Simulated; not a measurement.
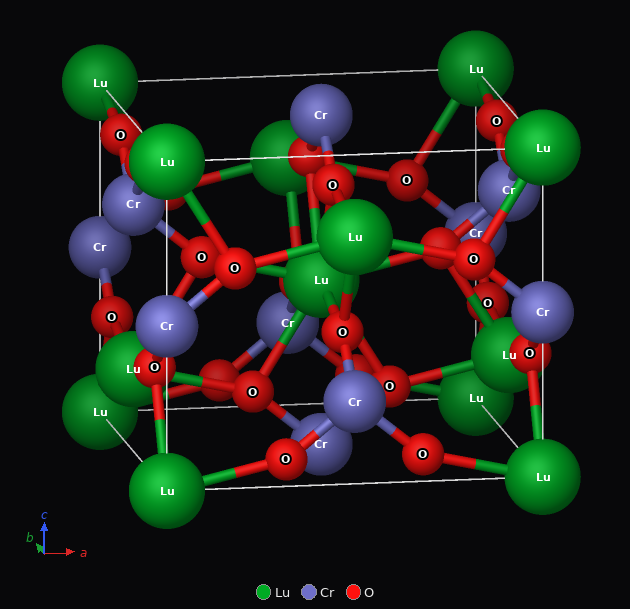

A ball-and-stick rendering, viewed slightly off an axis. The conventional unit cell is drawn as a box.

Cell: a = 7.07 Å, b = 7.07 Å, c = 6.23 Å, α = 90.00°, β = 90.00°, γ = 90.00°.

The composition is LuCrO4.

Which of the Bravais lattices applies?

Answer. Body-centred tetragonal.

What lies around Lu?

Answer. Each Lu has eight O at about 2.3 to 2.4 Å.

Describe the environment of the O atoms.

Answer. Each O has two Lu and one Cr (about 2.3 to 2.4 Å to Lu, 1.7 Å to Cr).

In how many dimensions do the bonds extend?

Answer. The bonds build a three-dimensional framework.

This is a structure as deposited in the Crystallography Open Database, scaled to 101.6 % of the listed volume, not relaxed. A calculation with the program used it as input.

At this level of theory the cell isn't at rest (stretched, at -5 GPa and force components up to 1.2 eV/Å), so its distances can differ from those at equilibrium, the more so the softer the solid.

The run behind this (12 atoms in its input) took 4.1 min on 2 threads (processor not recorded). The program was a development build.
